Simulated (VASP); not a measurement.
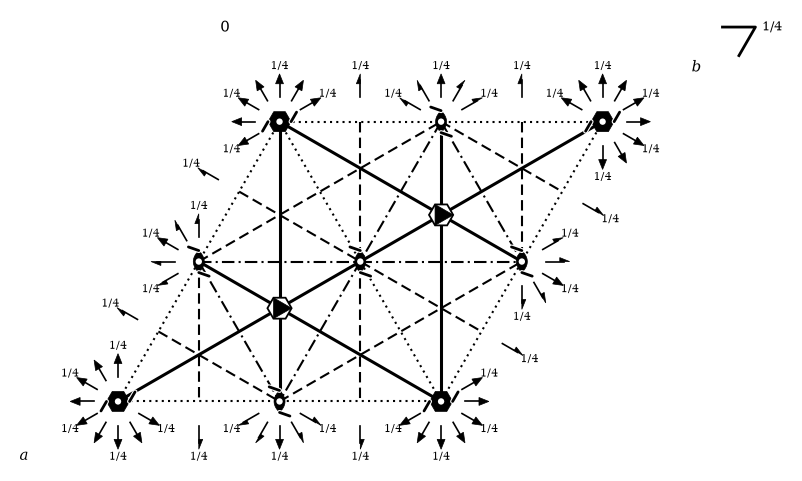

Symmetry elements of a space group, projected down c, computed from the operations of a computed or model structure of composition Na3P.

Graphical symbols as in the International Tables (origin upper left, heights as fractions; handed screw axes are marked by their printed symbols).

Q: Which space group is it?

A: No. 194, P6₃/mmc; primitive hexagonal, point group 6/mmm, 24 general positions a cell.

Q: List the elements shown.

A: −6 axes along c at (1/3, 2/3), (2/3, 1/3); 6₃ axes along c at (0, 0); 2₁ axes along c at (0, 1/2), (1/2, 0), (1/2, 1/2); inversion centres at (0, 0), (0, 1/2), (1/2, 0), (1/2, 1/2); mirror planes holding c and [1 2 0] or [2 1 0] or [−1 1 0]; in-plane glide planes holding c and [1 2 0] or [2 1 0] or [−1 1 0]; c glide planes normal to a*, at x = 0; n glide planes normal to a*, at x = 1/2; c glide planes normal to b*, at y = 0; n glide planes normal to b*, at y = 1/2; c glide planes holding c and [1 1 0]; diagonal glide planes holding c and [1 1 0]; a mirror plane normal to c at height 1/4; 2 axes along [1 1 0] at height 0; 2 axes along [1 2 0] at height 1/4; 2 axes along [2 1 0] at height 1/4; 2 axes along [−1 1 0] at height 1/4; 2 axes along a at height 0; 2 axes along b at height 0; 2₁ axes along [1 1 0] at height 0; 2₁ axes along [1 2 0] at height 1/4; 2₁ axes along [2 1 0] at height 1/4; 2₁ axes along [−1 1 0] at height 1/4; 2₁ axes along a at height 0; 2₁ axes along b at height 0. Heights repeat every half period; positions are (a, b) fractions, modulo 1.

Q: Write the general positions (in any order).

A: x, y, z
−x, −y, −z
x−y, x, z+1/2
−x+y, −x, −z+1/2
−y, x−y, z
y, −x+y, −z
−x, −y, z+1/2
x, y, −z+1/2
−x+y, −x, z
x−y, x, −z
y, −x+y, z+1/2
−y, x−y, −z+1/2
−y, −x, −z+1/2
y, x, z+1/2
−x, −x+y, −z
x, x−y, z
−x+y, y, −z+1/2
x−y, −y, z+1/2
y, x, −z
−y, −x, z
x, x−y, −z+1/2
−x, −x+y, z+1/2
x−y, −y, −z
−x+y, y, z

Time and hardware: the PBE single point behind this (8 atoms in its input) needed 3.5 min (wall time) on one MPI rank of AMD EPYC 7R43 (Zen 3). The command was `mpirun -np 1 vasp_std > vasp.out`. The host was shared with other jobs.
